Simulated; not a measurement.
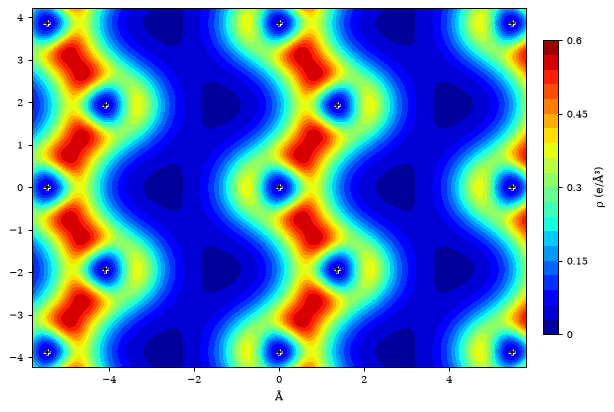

The valence electron density on a plane through atoms (crosses mark nuclei in the plane).

Method: DFT PBE, scalar-relativistic, plane waves, PAW.

Candidates:
A. WO2, a = 5.00 Å, b = 5.00 Å, c = 2.70 Å, α = 90.00°, β = 90.00°, γ = 90.00°. Space group P4₂/mnm; started from the rutile prototype, which need not be the ambient phase.
B. Si, a = 5.47 Å, b = 5.47 Å, c = 5.47 Å, α = 90.00°, β = 90.00°, γ = 90.00°. Space group Fd-3m; a structure from a database of computed crystals, not necessarily the ambient phase.
C. Na, a = 4.20 Å, b = 4.20 Å, c = 4.20 Å, α = 90.00°, β = 90.00°, γ = 90.00°. Space group Im-3m; a structure from a database of computed crystals, not necessarily the ambient phase; computed without spin polarisation.

Question: Which system is this?

Answer: Candidate B: Si on the (011) plane of the conventional cell, which holds Si. Si–Si (2.37 Å): ρ at the midpoint is about 0.56 e/Å³.

Time and hardware: 3 timed runs behind this (PBE cell relaxation) needed 2.1 to 44 s of wall time each, on 1 to 4 threads of various Arm Neoverse and Intel Xeon processors. The hosts were shared with other jobs. The program was a development build.
